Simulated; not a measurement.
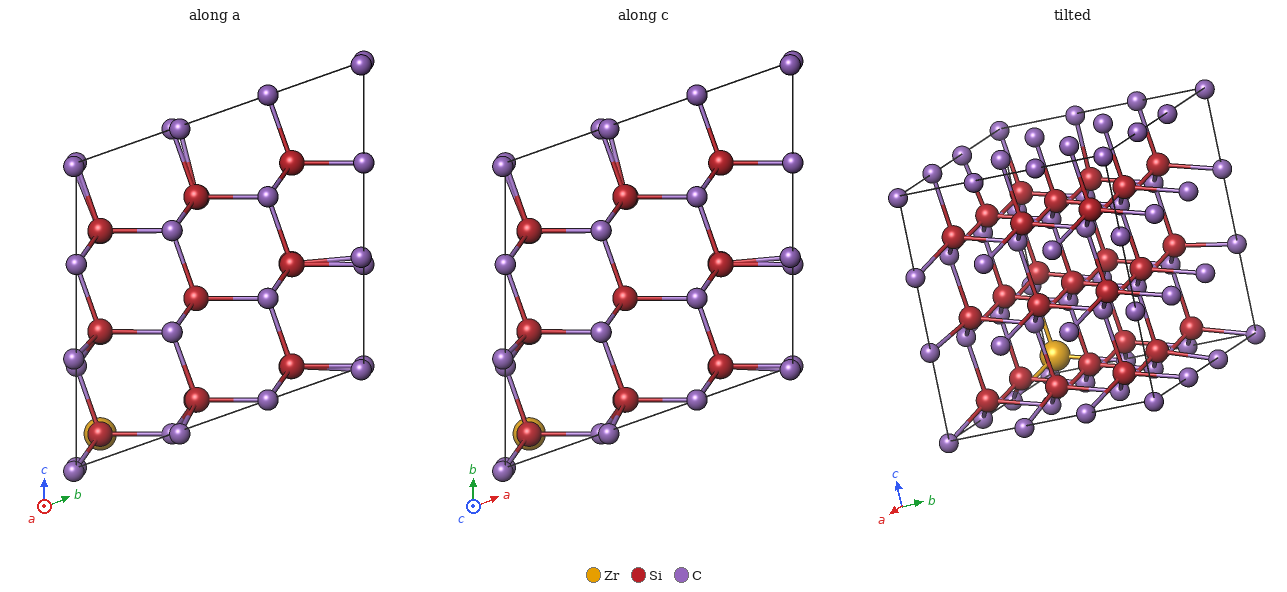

View along the a axis, along the c axis and slightly off an axis, drawn as a ball-and-stick model. The frame is the simulation cell; atoms at its boundary are shown with their periodic copies. Cell: a = 9.291 Å, b = 9.291 Å, c = 9.291 Å, α = 60.00°, β = 60.00°, γ = 60.00°.

Formula: ZrSi$_{26}$C$_{27}$. Its lattice is face-centred cubic, its space group F-43m (No. 216). It has 54 atoms to the cell (1 Zr, 26 Si, 27 C). About every Zr there are four C in a tetrahedral arrangement at about 2.1 Å. Si is coordinated by four C in a tetrahedral arrangement at about 1.9 Å. Taking every contact within bonding distance, one finds C 4. The bonds build a three-dimensional framework.

The cell started as a structure listed in the Materials Project, repeated into a supercell with a point defect put in. The atoms were relaxed in a fixed cell with the program, DFT PBE, scalar-relativistic, plane waves, PAW.

Cost: the PBE relaxation behind this (54 atoms in its input) took 18 s (wall time) on 8 threads of Arm Neoverse V2, with a peak memory of 1.8 GiB. The host was shared, and the program was a development build.
